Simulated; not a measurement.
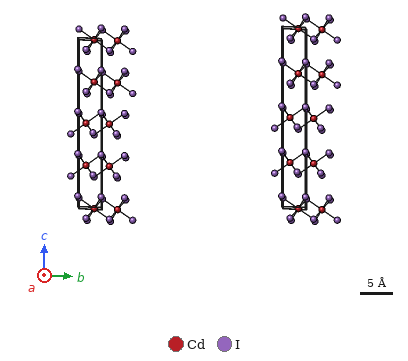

Two geometries of solid CdI2 (set up in P6_3mc), drawn at one scale. One is the start of a relaxation, the other its converged end. A ball-and-stick model of the cell of the calculation, repeated 1 × 2 × 1 with one cell outlined, seen from a free direction.

Method: DFT PBE+D3(BJ), scalar-relativistic, plane waves, PAW. (plane-wave cutoff 420 eV; k-point mesh 9 × 9 × 1; occupations gaussian; smearing width 0.02 eV; no spin polarisation; cell and atoms relaxed; force threshold 0.005 eV/Å; at most 80 steps)

Q: Which one is relaxed?

A: The left one is the relaxed one. The largest moves relative to the cell, 0.12 Å, are those of I atoms. Cd stays in place. The drawn cell changes as follows: a = b 4.287 → 4.241 Å (−1.1 %), c 29.123 → 27.321 Å (−6.2 %); the volume changes by −8.2 %. Near-neighbour distances that change, for instance: Cd–I 3.013 → 2.998 Å. The space group stays P6_3mc (No. 186). Over 4 accepted moves (5 points after the start) the energy falls by 10.5 meV per atom. Largest force component: 0.056 eV/Å at the start, 0.0005 eV/Å at the end. The pressure goes from −0.66 to 0.00 GPa. The SCF was repeated once at an unchanged geometry on a basis and grid sized afresh for the cell, which shifted the energy by 0.5 meV per atom at most. The run took of the order of 4 core-minutes on a shared host.
